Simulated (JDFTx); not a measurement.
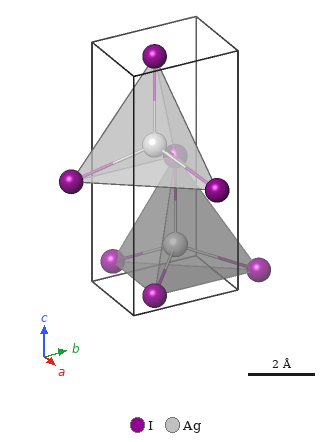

The input geometry (polyhedral view of the cell of the calculation, seen slightly off an axis; polyhedra are completed across the faces of the cell). An atom can appear more than once, as a periodic image.

**Band-structure run, with input and output: AgI**

- system: AgI (P6₃mc, 4 atoms in the cell)
- method: Kohn-Sham DFT of a periodic cell, LDA, PseudoDojo-SR-LDA-0.4.1-standard, no spin polarisation (JDFTx 1.7.0 (patched build))

The structure derives from an entry of the Crystallography Open Database.

### Input
```
include AgI.lattice
coords-type Lattice
include AgI.ionpos

ion-species pseudo/I.upf
ion-species pseudo/Ag.upf
elec-cutoff 43 344
elec-ex-corr lda-PW
elec-smearing Fermi 0.0018374661
elec-n-bands 34
electronic-minimize nIterations 30 energyDiffThreshold 1e-06
davidson-band-ratio 1.3
forces-output-coords Cartesian
include path.kpoints
symmetries none
fix-electron-density run.$VAR

dump-name bands.$VAR
dump End Ecomponents EigStats BandEigs Kpoints Forces
```

### File AgI.lattice
```
lattice \
    8.6738429120    -4.3369214560     0.0000000000 \
    0.0000000000     7.5117683103     0.0000000000 \
    0.0000000000     0.0000000000    14.2107404572
```

### File AgI.ionpos
```
ion I      0.3333333333     0.6666666667     0.5000000000 1
ion I      0.6666666667     0.3333333333     0.0000000000 1
ion Ag     0.3333333333     0.6666666667     0.1300000000 1
ion Ag     0.6666666667     0.3333333333     0.6300000000 1
```

### File path.kpoints
```
kpoint +0.0000000000 +0.0000000000 +0.0000000000 0.020000000000
kpoint +0.0833333333 +0.0000000000 +0.0000000000 0.020000000000
kpoint +0.1666666667 +0.0000000000 +0.0000000000 0.020000000000
kpoint +0.2500000000 +0.0000000000 +0.0000000000 0.020000000000
kpoint +0.3333333333 +0.0000000000 +0.0000000000 0.020000000000
kpoint +0.4166666667 +0.0000000000 +0.0000000000 0.020000000000
kpoint +0.5000000000 +0.0000000000 +0.0000000000 0.020000000000
kpoint +0.4444444444 +0.1111111111 +0.0000000000 0.020000000000
kpoint +0.3888888889 +0.2222222222 +0.0000000000 0.020000000000
kpoint +0.3333333333 +0.3333333333 +0.0000000000 0.020000000000
kpoint +0.2916666667 +0.2916666667 +0.0000000000 0.020000000000
kpoint +0.2500000000 +0.2500000000 +0.0000000000 0.020000000000
kpoint +0.2083333333 +0.2083333333 +0.0000000000 0.020000000000
kpoint +0.1666666667 +0.1666666667 +0.0000000000 0.020000000000
kpoint +0.1250000000 +0.1250000000 +0.0000000000 0.020000000000
kpoint +0.0833333333 +0.0833333333 +0.0000000000 0.020000000000
kpoint +0.0416666667 +0.0416666667 +0.0000000000 0.020000000000
kpoint +0.0000000000 +0.0000000000 +0.0000000000 0.020000000000
kpoint +0.0000000000 +0.0000000000 +0.1666666667 0.020000000000
kpoint +0.0000000000 +0.0000000000 +0.3333333333 0.020000000000
kpoint +0.0000000000 +0.0000000000 +0.5000000000 0.020000000000
kpoint +0.0714285714 +0.0000000000 +0.5000000000 0.020000000000
kpoint +0.1428571429 +0.0000000000 +0.5000000000 0.020000000000
kpoint +0.2142857143 +0.0000000000 +0.5000000000 0.020000000000
kpoint +0.2857142857 +0.0000000000 +0.5000000000 0.020000000000
kpoint +0.3571428571 +0.0000000000 +0.5000000000 0.020000000000
kpoint +0.4285714286 +0.0000000000 +0.5000000000 0.020000000000
kpoint +0.5000000000 +0.0000000000 +0.5000000000 0.020000000000
kpoint +0.4583333333 +0.0833333333 +0.5000000000 0.020000000000
kpoint +0.4166666667 +0.1666666667 +0.5000000000 0.020000000000
kpoint +0.3750000000 +0.2500000000 +0.5000000000 0.020000000000
kpoint +0.3333333333 +0.3333333333 +0.5000000000 0.020000000000
kpoint +0.2962962963 +0.2962962963 +0.5000000000 0.020000000000
kpoint +0.2592592593 +0.2592592593 +0.5000000000 0.020000000000
kpoint +0.2222222222 +0.2222222222 +0.5000000000 0.020000000000
kpoint +0.1851851852 +0.1851851852 +0.5000000000 0.020000000000
kpoint +0.1481481481 +0.1481481481 +0.5000000000 0.020000000000
kpoint +0.1111111111 +0.1111111111 +0.5000000000 0.020000000000
kpoint +0.0740740741 +0.0740740741 +0.5000000000 0.020000000000
kpoint +0.0370370370 +0.0370370370 +0.5000000000 0.020000000000
kpoint +0.0000000000 +0.0000000000 +0.5000000000 0.020000000000
kpoint +0.5000000000 +0.0000000000 +0.5000000000 0.020000000000
kpoint +0.5000000000 +0.0000000000 +0.3750000000 0.020000000000
kpoint +0.5000000000 +0.0000000000 +0.2500000000 0.020000000000
kpoint +0.5000000000 +0.0000000000 +0.1250000000 0.020000000000
kpoint +0.5000000000 +0.0000000000 +0.0000000000 0.020000000000
kpoint +0.3333333333 +0.3333333333 +0.0000000000 0.020000000000
kpoint +0.3333333333 +0.3333333333 +0.1666666667 0.020000000000
kpoint +0.3333333333 +0.3333333333 +0.3333333333 0.020000000000
kpoint +0.3333333333 +0.3333333333 +0.5000000000 0.020000000000
```

Launch command:
```bash
jdftx -c 2 -i bands.in -o bands.out
```

### Output
```
*************** JDFTx 1.7.0 (patched build) ***************

Input parsed successfully to the following command list (including defaults):
[... the input with its defaults ...]

---------- Initializing the Grid ----------
R =
[      8.67384     -4.33692            0  ]
[            0      7.51177            0  ]
[            0            0      14.2107  ]
unit cell volume = 925.914
G =
[   0.724383   0.418223         -0  ]
[          0   0.836446          0  ]
[          0         -0   0.442143  ]
Minimum fftbox size, Smin = [  76  76  120  ]
Chosen fftbox size, S = [  80  80  120  ]

---------- Initializing tighter grid for wavefunction operations ----------
R =
[      8.67384     -4.33692            0  ]
[            0      7.51177            0  ]
[            0            0      14.2107  ]
unit cell volume = 925.914
G =
[   0.724383   0.418223         -0  ]
[          0   0.836446          0  ]
[          0         -0   0.442143  ]
Minimum fftbox size, Smin = [  52  52  84  ]
Chosen fftbox size, S = [  54  54  84  ]

---------- Exchange Correlation functional ----------
Initalized Slater LDA exchange.
Initalized Perdew-Wang LDA correlation.

---------- Setting up pseudopotentials ----------
Width of ionic core gaussian charges (only for fluid interactions / plotting) set to 0

Reading pseudopotential file 'pseudo/I.upf':
  'I' pseudopotential, 'SLA  PW   NOGX NOGC' functional
  Generated using ONCVPSP code by D. R. Hamann
  7 valence electrons, 2 orbitals, 6 projectors, 1001 radial grid points, with lMax = 2
    5S    l: 0   occupation:  2.0   eigenvalue: -0.648701
    5P    l: 1   occupation:  5.0   eigenvalue: -0.266021
  Core radius for overlap checks: 2.24 bohrs.

Reading pseudopotential file 'pseudo/Ag.upf':
  'Ag' pseudopotential, 'SLA  PW   NOGX NOGC' functional
  Generated using ONCVPSP code by D. R. Hamann
  19 valence electrons, 4 orbitals, 6 projectors, 1001 radial grid points, with lMax = 2
    4S    l: 0   occupation:  2.0   eigenvalue: -3.494037
    4P    l: 1   occupation:  6.0   eigenvalue: -2.156004
    4D    l: 2   occupation: 10.0   eigenvalue: -0.281580
    5S    l: 0   occupation:  1.0   eigenvalue: -0.173197
  Core radius for overlap checks: 1.53 bohrs.

Initialized 2 species with 4 total atoms.

Folded 50 k-points by 1x1x1 to 50 k-points.

---------- Setting up k-points, bands, fillings ----------
No reducable k-points.
Computing the number of bands and number of electrons
Calculating initial fillings.
nElectrons:  52.000000   nBands: 34   nStates: 50

----- Setting up reduced wavefunction bases (one per k-point) -----
average nbasis = 12470.520 , ideal nbasis = 12470.019

---------- Setting up ewald sum ----------
Optimum gaussian width for ewald sums = 3.086196 bohr.
Real space sum over 1089 unit cells with max indices [  5  5  4  ]
Reciprocal space sum over 2873 terms with max indices [  6  6  8  ]

---------- Allocating electronic variables ----------
Reading n from file 'run.n' ... done
Initializing wave functions:  linear combination of atomic orbitals
Note: number of bands (34) exceeds available atomic orbitals (28)

----------- Band structure minimization -------------
Minimization will be done independently for each quantum number.

---- Minimization of quantum number:     0  [ +0.0000000 +0.0000000 +0.0000000 ]  0.040000000 ----
BandDavidson: Iter:   0  Eband: -0.459226426463437
BandDavidson: Iter:   1  Eband: -0.497930132242314  dEband: -3.870371e-02
BandDavidson: Iter:   2  Eband: -0.510904109933206  dEband: -1.297398e-02
BandDavidson: Iter:   3  Eband: -0.515517749959755  dEband: -4.613640e-03
[... 621 lines of inner loops ...]
BandDavidson: Iter:   8  Eband: -0.517048767732915  dEband: -2.551728e-06
BandDavidson: Iter:   9  Eband: -0.517049635899869  dEband: -8.681670e-07
BandDavidson: Converged (dEband<1.000000e-06)
	FillingsUpdate:  mu: +0.215705555  nElectrons: 52.000000

Dumping 'bands.eigStats' ...
	eMin: -3.128401 at state 0 ( [ +0.000000 +0.000000 +0.000000 ] spin 0 )
	HOMO: +0.194822 at state 0 ( [ +0.000000 +0.000000 +0.000000 ] spin 0 )
	mu  : +0.215706
	LUMO: +0.234302 at state 0 ( [ +0.000000 +0.000000 +0.000000 ] spin 0 )
	eMax: +0.528727 at state 6 ( [ +0.500000 +0.000000 +0.000000 ] spin 0 )
	HOMO-LUMO gap: +0.039481
	Optical gap  : +0.039481 at state 0 ( [ +0.000000 +0.000000 +0.000000 ] spin 0 )
Done!
```

### Results in brief

```tsv
quantity	value
outcome	converged
space group (tolerance 0.01 Å)	P6₃mc (186)
electrons treated	52
gap on the band path	1.07 eV
hardware	2 threads of Arm Neoverse V1, 24 GiB of memory available, shared host
wall time	2 min (CPU time 3.9 min)
peak memory	0.47 GiB
```

### Notes

Points of doubt noted for this run: coarse mesh. The k-point mesh is coarse for a cell of this size, so the results may not be converged.
